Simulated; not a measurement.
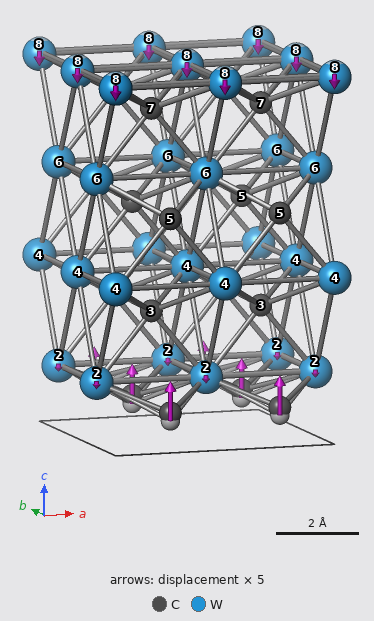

A relaxation of a slab of composition WC (cut from the P-6m2 phase). The starting structure is drawn faded, the final one solid; purple arrows show the displacements, 5 times their true length.

Style: ball-and-stick. Shown: the 2 × 2 repeat of the cell, outlined in the plane, without the vacuum, slightly off an axis.

The slab is the (1 0 0) face of WC.

Computed with DFT PBE, scalar-relativistic, plane waves, PAW.

The input:
```yaml
crystal:
  lattice:
    - [2.8470769656, 0.0, 0.0]
    - [0.0, 2.9217712143, 0.0]
    - [0.0, 0.0, 23.4344269854]
  atoms:
    - { symbol: C, position: [0.5, 0.0, 0.3200419624] }
    - { symbol: W, position: [0.0, 0.5, 0.3560335699] }
    - { symbol: C, position: [0.5, 0.5, 0.428016785] }
    - { symbol: W, position: [0.0, 0.0, 0.4640083925] }
    - { symbol: C, position: [0.5, 0.0, 0.5359916075] }
    - { symbol: W, position: [0.0, 0.5, 0.571983215] }
    - { symbol: C, position: [0.5, 0.5, 0.6439664301] }
    - { symbol: W, position: [0.0, 0.0, 0.6799580376] }
basis:
  ecutwfc: 420
kpoints:
  mp_grid: { grid: [12, 12, 1] }
hamiltonian:
  xc: pbe
scf:
  occupations: { method: gaussian, width: 0.1 }
output:
  forces: true
  eigenvalues: true
  write_density: true
  write_potential: true
  elf: true
  volumetric_format: npy
relax:
  adjacent_minimum: "off"
  f_tol: 0.02
  max_steps: 60
efield:
  axis: 3
  dipole_correction: true
  ramp_width: 0.04
```

Command:
```bash
dft run input.yaml --threads 2 --pin off --max-ram 5120MiB --backend cpu --events-out ev --progress --plain --runs-dir out
```

Question: Which element moves most?

Answer: Carbon: up to 0.20 Å, against 0.08 Å for tungsten.

Question: What did the optimiser do to the structure, and how much energy did it gain?

Answer: The atom that moves furthest relative to the structure's centre is C1 (0.20 Å along the normal (+c)). Largest moves by element: C 0.20 Å, W 0.08 Å. The cell stays as it was. Near-neighbour distances that change, for instance: C1–W2 2.207 → 2.127 Å, W6–W8 2.922 → 2.872 Å, W2–C3 2.207 → 2.236 Å, C7–W8 2.207 → 2.183 Å. Among the angles between lasting bonds that change: W2–C1–W2 135.1° → 147.1°, W2–C1–W2 82.9° → 86.8°, W2–C1–W2 80.3° → 84.0°. Over 4 geometry steps the energy falls by 0.346 eV per cell of the calculation. The largest force component goes from 2.5 to 0.0042 eV/Å.

A run of the PBE relaxation behind this (8 atoms in its input) took 2.3 min on 2 threads of Arm Neoverse V1, with a peak memory of 0.61 GiB. The host was shared, and the program was a development build.
